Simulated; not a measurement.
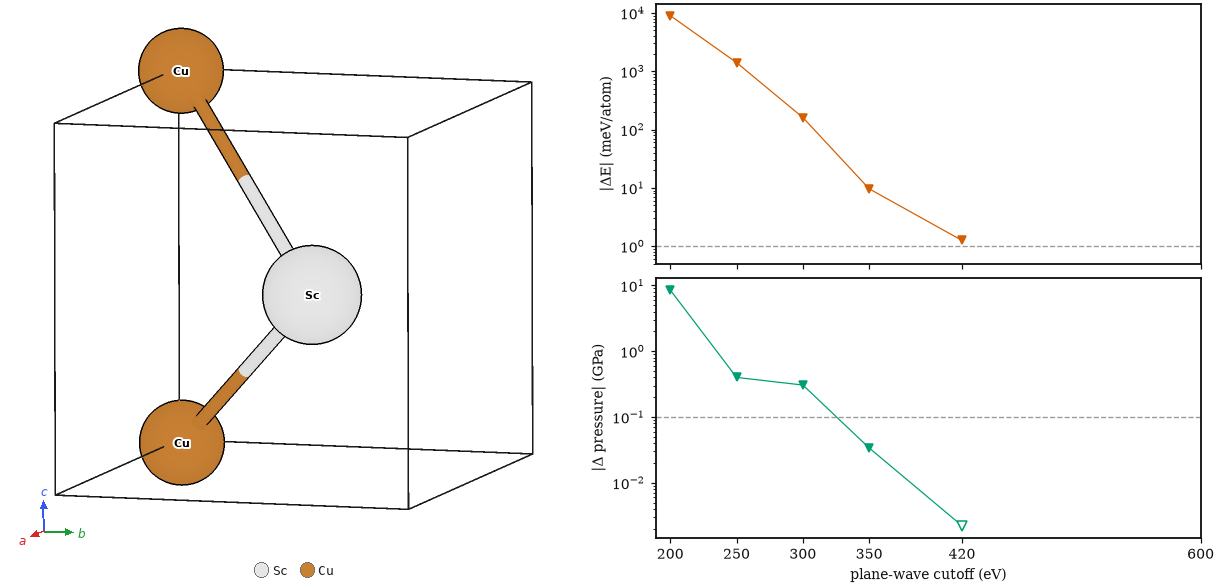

Beside the plot: the structure.

Convergence test: the plane-wave cutoff (density cutoff scaled with it) is varied and all else is held.
ScCu (P1, 2 atoms in the cell); DFT PBEsol, scalar-relativistic, plane waves, PAW; 10×10×10 k-mesh, Gaussian smearing of 0.1 eV.
ΔE is the free energy less its value at the largest setting, 600 eV.
Dashed lines or grey bands mark the tolerance: 1 meV/atom and 0.1 GPa.
On logarithmic panels, open markers lie below the reference value and filled ones above.
The pressure holds the program's Pulay correction for the finite basis; without it, low cutoffs would be much further off.
The atoms sit off their equilibrium sites.

From which setting is the free energy converged to 1 meV/atom?

Answer. The free energy at the last setting but one, 420 eV, is still more than 1 meV/atom from the largest setting's value, so the scan doesn't show it converged. It is off by 9000 meV/atom at 200 eV, 160 meV/atom at 300 eV and 1.3 meV/atom at 420 eV (always above it). The smaller bases give higher energies, which fall towards the limit as the basis grows.

How does the pressure behave (tolerance 0.1 GPa)?

Answer. The pressure is within 0.1 GPa of the largest setting's value from 350 eV on. It is off by 8.5 GPa at 200 eV, 0.4 GPa at 250 eV and 0.31 GPa at 300 eV.

Timing: 6 timed runs behind this (PBEsol single point; inputs of 2 atoms) took 4.2 to 15 s of wall time each (median 7.2 s), on 2 threads (processor not recorded). The program was a development build.
